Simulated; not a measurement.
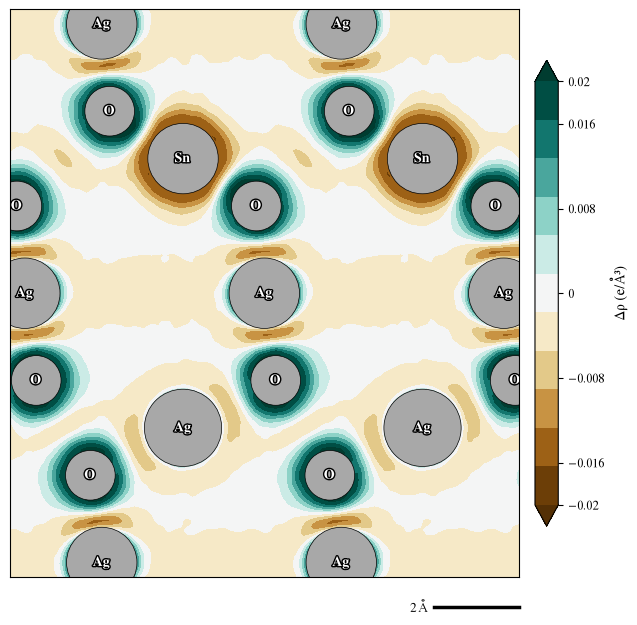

Ag2SnO3. Difference of the valence pseudo-densities of two functionals at the same geometry, on the (010) plane of the calculation cell: one of PBE and r2SCAN less the other.

Both computed with an electronic-structure code (plane waves, PAW), on the same k-point mesh. Grey discs cover the atomic cores.

```
CELL_PARAMETERS angstrom
5.66140 0.00000 0.00000
-2.83070 4.90292 0.00000
0.00000 0.00000 12.72978
ATOMIC_POSITIONS crystal
Ag 0.67866 0.67866 0.00000
Ag 0.32134 0.32134 0.50000
Ag 0.66667 0.33333 0.25000
Ag 0.32134 0.00000 0.00000
Ag 0.00000 0.67866 0.50000
Ag 0.67866 0.00000 0.50000
Ag 0.33333 0.66667 0.75000
Ag 0.00000 0.32134 0.00000
Sn 0.66667 0.33333 0.75000
Sn 0.00000 0.00000 0.75000
Sn 0.00000 0.00000 0.25000
Sn 0.33333 0.66667 0.25000
O 0.72012 0.66622 0.83804
O 0.94610 0.66622 0.66196
O 0.33378 0.27988 0.66196
O 0.33378 0.05390 0.83804
O 0.94610 0.27988 0.83804
O 0.27988 0.94610 0.16196
O 0.72012 0.05390 0.66196
O 0.05390 0.72012 0.33804
O 0.66622 0.94610 0.33804
O 0.66622 0.72012 0.16196
O 0.05390 0.33378 0.16196
O 0.27988 0.33378 0.33804
```

Q: Which was subtracted from which, and what does the map show?

A: It is r2SCAN less PBE. Against PBE, r2SCAN gives less density around Ag (−0.004 e/Å³ on average at 1.1 Å from the nucleus), less density around Sn (−0.013 e/Å³ on average at 1.0 Å from the nucleus), more density around O (+0.015 e/Å³ on average at 0.7 Å from the nucleus) and a change of −0.012 e/Å³ at the midpoint of Ag–O and −0.007 e/Å³ at the midpoint of Sn–O.

Timing: of two timed runs behind this (inputs of 24 atoms), the shorter needed 2.7 min of wall time and the longer 5 min, on one thread of Arm Neoverse V1. Launch command: `dft run input.yaml --threads 1 --pin off --max-ram 2560MiB --backend cpu --events-out ev --progress --plain --runs-dir out`. The hosts were shared with other jobs. The program was a development build.
